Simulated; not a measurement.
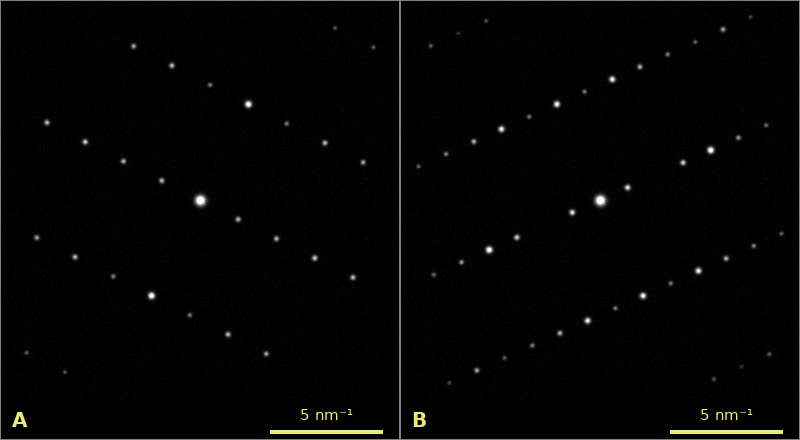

Kinematic electron diffraction patterns (200 kV, B = 0.5 Å², same scale, each along a low-index zone) of two structures of composition TiBe12, each relaxed at zero pressure with DFT PBE, scalar-relativistic, plane waves, PAW. The runs are not spin-polarised.

The structures (standard cells):
1. P6/mmm (No. 191), a = 4.232 Å, c = 7.318 Å (hexagonal axes), 13 atoms; started from a database entry (measured or computed)
2. I4/mmm (No. 139), a = 7.331 Å, c = 4.143 Å, 26 atoms; started from a database entry (measured or computed)

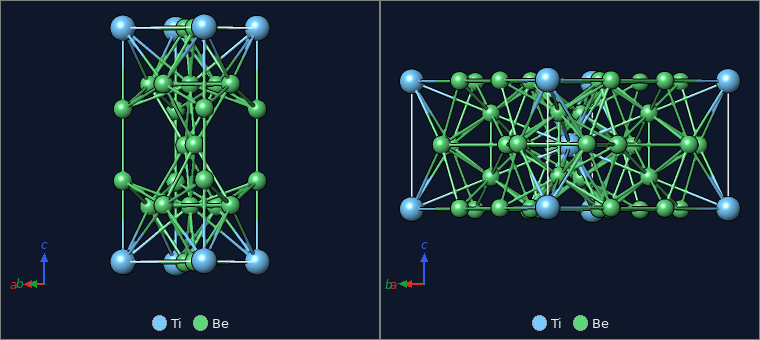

Drawings of the structures 1 to 2, from left to right (each may span several cells).

Which pattern belongs to which structure, and along which zone?

Answer. A is structure 2 along [110] or an equivalent direction: rectangular net of 1 -1 0 at d = 5.18 Å and 0 0 2 at d = 2.07 Å, 90.0° apart (some points of this net are extinct or too weak to see). B is structure 1 along [210] or an equivalent direction: rectangular net of 0 0 1 at d = 7.32 Å and 1 -2 0 at d = 2.12 Å, 90.0° apart (some points of this net are extinct or too weak to see).

Which structure lies lowest at this level of theory, and by how much?

Answer. Structure 2 (I4/mmm, 8.56 Å³ an atom) is the lowest of these; structure 1 (P6/mmm, 8.73 Å³ an atom) lies about 86 meV an atom higher. These are static energies at 0 K; other structures, not shown, may lie lower still.

Of two timed runs behind this (PBE cell relaxation; inputs of 13 atoms), the shorter took 75 s of wall time and the longer 2.4 min, on one thread of Arm Neoverse V1. Launch command: `dft run input.yaml --threads 1 --pin off --max-ram 2560MiB --backend cpu --events-out ev --progress --plain --runs-dir out`. The hosts were shared, so the times are rough. The program was a development build.
